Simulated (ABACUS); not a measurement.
# A series of single points on CeH2

System: CeH2 (Fm-3m, 3 atoms in the cell).
Method: Kohn-Sham DFT of a periodic cell, PBE, PseudoDojo NC SR 0.4.1 PBE standard, lanthanides 3+ (f in core), spin-polarised (ABACUS 3.10.1).

The 7 runs differ only in the geometry, by an even scaling of the cell at fixed fractional positions. The structure derives from an entry of the Crystallography Open Database.

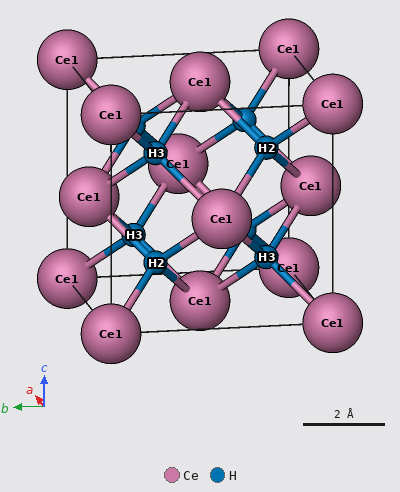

Figure 1. The structure of run 4 (ball-and-stick view of the cell 4 times as large as that of the calculation, set on its symmetry axes, seen at an oblique angle; atoms are numbered from 1 in the order of the input).

## Input of run 4
```
INPUT_PARAMETERS
suffix              CeH2
calculation         scf
basis_type          pw
pseudo_dir          ./
symmetry            1
dft_functional      pbe
ecutwfc             73
pseudo_rcut         10
nspin               2
nbands              11
ks_solver           dav
smearing_method     fd
smearing_sigma      0.00367493
scf_thr             1e-08
scf_nmax            100
mixing_type         broyden
mixing_beta         0.4
cal_force           1
cal_stress          1
kpar                4
```

## File STRU of run 4
```
ATOMIC_SPECIES
Ce 140.1160 Ce.upf
H 1.0080 H.upf

LATTICE_CONSTANT
1.8897261246

LATTICE_VECTORS
0.0000000000 2.7950000000 2.7950000000
2.7950000000 0.0000000000 2.7950000000
2.7950000000 2.7950000000 0.0000000000

ATOMIC_POSITIONS
Direct

Ce
0.0
1
0.0000000000 0.0000000000 0.0000000000 1 1 1 mag 0

H
0.0
2
0.7500000000 0.7500000000 0.7500000000 1 1 1 mag 0
0.2500000000 0.2500000000 0.2500000000 1 1 1 mag 0
```

## File KPT of run 4
```
K_POINTS
0
Gamma
8 8 8 0 0 0
```

Command:
```bash
OMP_NUM_THREADS=1 mpirun -np 4 abacus > log
```

Run 6 differs from it as follows:
```diff
-0.0000000000 2.7950000000 2.7950000000
-2.7950000000 0.0000000000 2.7950000000
-2.7950000000 2.7950000000 0.0000000000
+0.0000000000 2.8317805337 2.8317805337
+2.8317805337 0.0000000000 2.8317805337
+2.8317805337 2.8317805337 0.0000000000
```

## Results, with one run withheld

| run | volume per atom (Å³) | free energy per atom, from the lowest run given (meV) | pressure (GPa) |
| --- | --- | --- | --- |
| 1 | 13.683 | 22.92 | 6.56 |
| 2 | 13.974 | 12.68 | 4.71 |
| 3 | 14.265 | 5.64 | 3.04 |
| 4 | 14.556 | 1.50 | 1.52 |
| 5 | 14.848 | 0.00 | 0.13 |
| 6 | 15.139 | ? | ? |
| 7 | 15.430 | 3.96 | −2.26 |

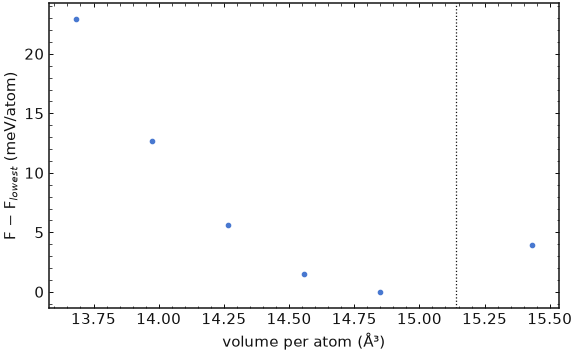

Figure 2. Free energy per atom of the runs given; the dotted line marks run 6.

Fit the runs given and predict run 6.

A cubic polynomial in V^(−2/3) (the Birch–Murnaghan form), fitted to the 6 runs given, misses them by under 0.01 meV per atom. With x = V^(−2/3) − 0.16863 Å⁻², it reads F = 2.808 + 1694 x + 2.5386e+05 x² − 53648 x³ (meV per atom). At run 6 it gives 0.89 meV per atom, and the run itself gives 0.89. The slope of the fit gives a pressure −dF/dV of −1.11 GPa there, and the run prints −1.12 GPa. The fit has its minimum at 14.880 Å³ per atom, where V d²F/dV² gives 66.5 GPa: the bulk modulus at this level, since symmetry fixes the shape and the positions.

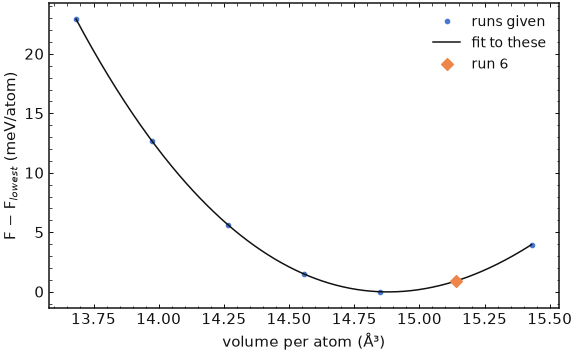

Figure 3. The fit and the withheld run.

## Some lines of the output (run 6)
```
[...]
 E_Fermi        0.6604226572         8.9855112262
 E_Fermi        0.6557898927         8.9224792314
 E_Fermi        0.6540740827         8.8991344386
 E_Fermi        0.6553615042         8.9166507065
 E_Fermi        0.6558903265         8.9238457033
 E_Fermi        0.6561680015         8.9276236654
 E_Fermi        0.6561902520         8.9279263986
 E_Fermi        0.6561914445         8.9279426234
 E_KS(sigma->0) -73.9310317915       -1005.8832913830
 E_Fermi        0.6562020809         8.9280873397
 final etot is -1005.8883116 eV
 EFERMI = 8.9280873397 eV
 TOTAL-PRESSURE: -11.211809 KBAR
 !FINAL_ETOT_IS -1005.8883115801793338 eV
```

Notes: Points of doubt noted for this run: f electrons in core.

Time and hardware: 7 timed runs behind this (PBE equation of state; inputs of 3 atoms) needed 5.7 to 7.8 s of wall time each (median 6.8 s), on 4 MPI ranks of AMD EPYC 9R45 (Zen 5). The hosts were shared, so the times are rough.
